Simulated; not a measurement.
**MgCo2: density, localisation and related maps**

Input file:

```
crystal:
  lattice:
    - [4.8071742356, 0.0, 0.0]
    - [-2.4035871178, 4.1631350085, 0.0]
    - [0.0, 0.0, 7.8603479602]
  atoms:
    - { symbol: Mg, position: [0.33333333, 0.66666667, 0.06156864], spin: -0.12 }
    - { symbol: Mg, position: [0.33333333, 0.66666667, 0.43843136], spin: -0.12 }
    - { symbol: Mg, position: [0.66666667, 0.33333333, 0.56156864], spin: -0.12 }
    - { symbol: Mg, position: [0.66666667, 0.33333333, 0.93843136], spin: -0.12 }
    - { symbol: Co, position: [0.0, 0.0, 0.0], spin: 2.02 }
    - { symbol: Co, position: [0.33941353, 0.16970676, 0.25], spin: 1.96 }
    - { symbol: Co, position: [0.83029324, 0.16970676, 0.25], spin: 1.96 }
    - { symbol: Co, position: [0.83029324, 0.66058647, 0.25], spin: 1.96 }
    - { symbol: Co, position: [0.0, 0.0, 0.5], spin: 2.02 }
    - { symbol: Co, position: [0.16970676, 0.33941353, 0.75], spin: 1.96 }
    - { symbol: Co, position: [0.16970676, 0.83029324, 0.75], spin: 1.96 }
    - { symbol: Co, position: [0.66058647, 0.83029324, 0.75], spin: 1.96 }
basis:
  ecutwfc: 500
kpoints:
  mp_grid: { grid: [12, 12, 6] }
hamiltonian:
  xc: r2scan
scf:
  occupations: { method: gaussian, width: 0.1 }
output:
  forces: true
  stress: true
  eigenvalues: true
  populations: true
  write_density: true
  write_potential: true
  elf: true
  volumetric_format: npy
magnetization:
  spin_polarized: true
relax:
  adjacent_minimum: "off"
  f_tol: 0.01
  max_steps: 80
  cell: { stress_tol: 0.05 }
```

Launched as:

```sh
dft run input.yaml --threads 4 --pin off --max-ram 10240MiB --backend cpu --events-out ev --progress --plain --runs-dir out
```

Below, planes, directions and counts refer to the conventional cell (a = 4.82 Å, b = 4.82 Å, c = 7.87 Å, α = 90.00°, β = 90.00°, γ = 120.00°).

The fields are those of the relaxed geometry.

Space group P6₃/mmc; a structure from a database of computed crystals, not necessarily the ambient phase; started from the database_194 prototype, which need not be the ambient phase; spin-polarised.

All numbers below come from DFT r2SCAN, scalar-relativistic, plane waves, PAW.

Core electrons are frozen (PAW), and the valence fields are smoothed inside the atomic spheres.

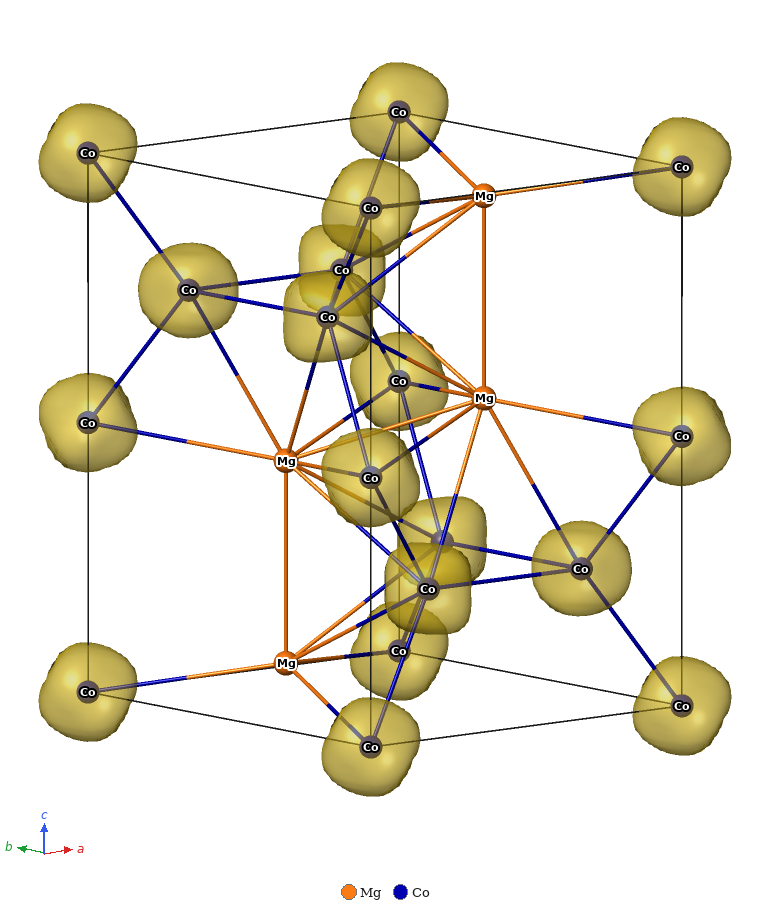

Figure 1. Isosurfaces of the magnetisation density (up minus down) at +0.3 (yellow) and −0.3 e/Å³ (cyan), seen at an oblique angle. Sticks mark near contacts.

> Describe the spin distribution.

The spin density sits on Co: +1.8 μB (×8) in one cell of 12 atoms, with smaller moments on Mg (up to −0.10 μB): parallel moments (a ferromagnetic arrangement) in this solution. The cell of the calculation (12 atoms) carries 13.0 μB of net spin moment. Only one sign reaches the isovalue.

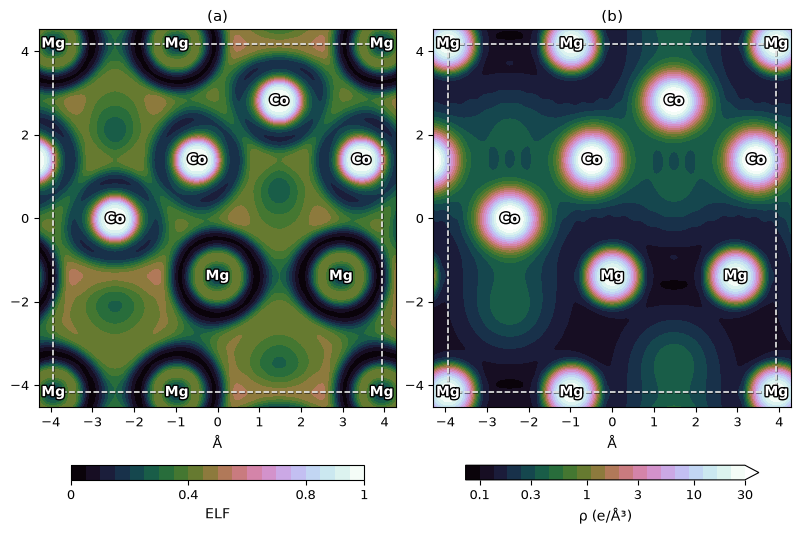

Figure 2. (a) electron localisation function; (b) valence pseudo-density on the (110) plane of the conventional cell.

> What do the fields say about this system?

- Atoms in the plane: Mg and Co.
- Mg–Co (2.83 Å): ρ is about 0.18 e/Å³ halfway, with its minimum of 0.14 e/Å³ about 1.1 Å from Mg; the ELF is about 0.35 at the midpoint.
- Mg–Mg (2.95 Å): the density is about 0.11 e/Å³ at the midpoint; the ELF is about 0.30 at the midpoint: no localised pair shows between them.
- Co–Co (2.42 Å): ρ at the midpoint is about 0.39 e/Å³; the ELF is about 0.30 at the midpoint; no localised pair shows between them.
- Between the atoms the lowest density in this plane is 0.07 e/Å³.
- The features right at Co lie inside the PAW spheres, where the map follows smoothed inner orbitals and isn't to be read closely.

> Metal or insulator at this level of theory?

It has no gap at the Fermi level in this calculation.

Time and hardware: the r2SCAN cell relaxation behind this (12 atoms in its input) took 5.3 min on 4 threads of Intel Xeon 6975P-C (Granite Rapids), with a peak memory of 2.9 GiB. The host was shared, so the time is rough. The program was a development build.
